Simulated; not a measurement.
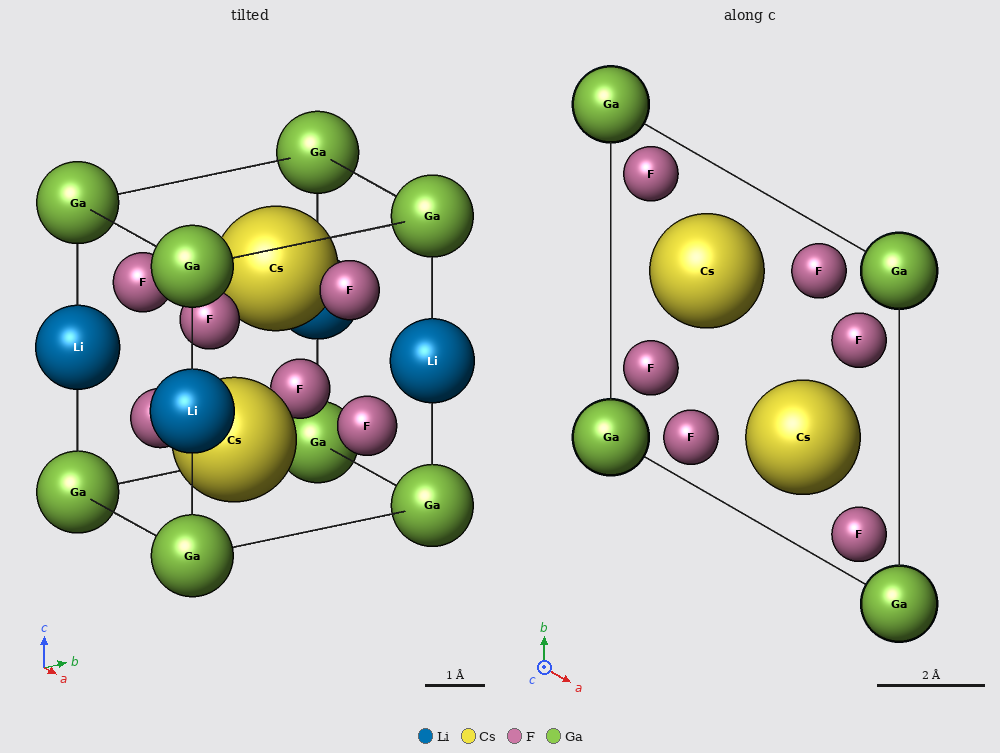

This spheres-only model is shown slightly off an axis and along the c axis. The lines enclose the conventional unit cell; boundary atoms appear with their images. Cell: a = 6.22 Å, b = 6.22 Å, c = 5.07 Å, α = 90.00°, β = 90.00°, γ = 120.00°.

What is drawn is a structure as deposited in the Crystallography Open Database, scaled to 98.8 % of the listed volume; it hasn't been relaxed. It was run through an electronic-structure code as a DFT input.

> Summary of the structure:

Its composition is Cs₂LiGaF₆. Its lattice is primitive hexagonal, its space group P-3m1 (No. 164). One cell contains 2 Cs, 1 Li, 1 Ga, 6 F, 10 atoms in all. About every Li there are six F in a distorted octahedral arrangement at about 2.0 Å. The coordination shell of Cs holds twelve F in a distorted anticuboctahedral arrangement at about 3.1 to 3.3 Å. Each F has four Cs, one Li and one Ga in a distorted octahedral arrangement (about 3.1 to 3.3 Å to Cs, 2.0 Å to Li, 1.9 Å to Ga). About every Ga there are six F in a distorted octahedral arrangement at about 1.9 Å.

Level of theory: DFT, PAW plane waves, HSE06. Settings were plane-wave cutoff 420 eV, k-points about 0.62 Å⁻¹ apart, Fermi-Dirac smearing of 0.1 eV, no spin polarisation.

> Is the electronic structure metallic or gapped?

An insulator at this level, with a gap of 8.63 eV on the k-mesh.

> What net charge does each kind of atom have (Bader)?

Cs +0.94 e; Li +0.91 e; Ga +2.16 e; F -0.83 e.

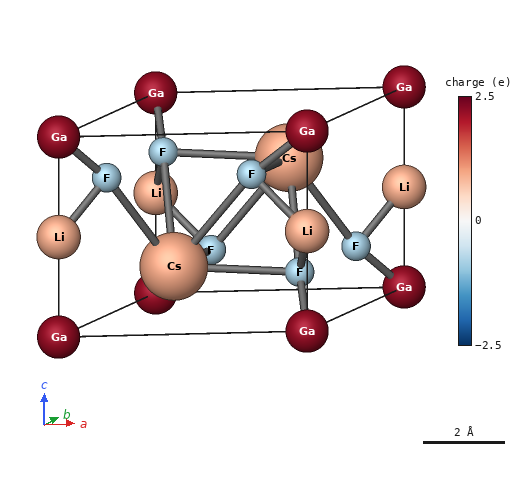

The atoms coloured by those charges. The run's cell of 10 atoms is drawn, so axes and origin can differ from the first picture.

> Is this an equilibrium geometry for the method given?

No. The largest force is 0.48 eV/Å, on F. The pressure is -0.2 GPa. The stress isn't hydrostatic: its largest component is 0.9 GPa in size.

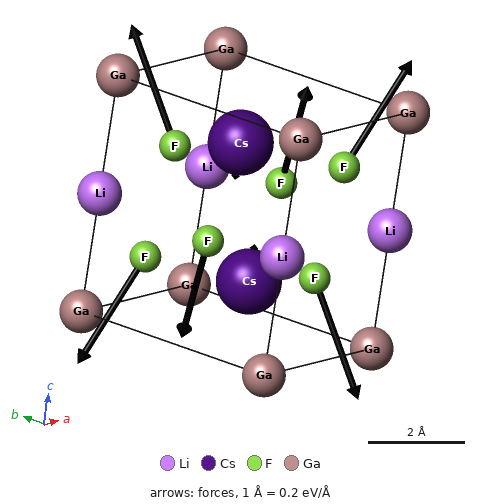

The forces as arrows. The run's cell of 10 atoms is drawn, so axes and origin can differ from the first picture.

The run behind this (10 atoms in its input) took 70 s of wall time on 2 threads (processor not recorded). The program was a development build.
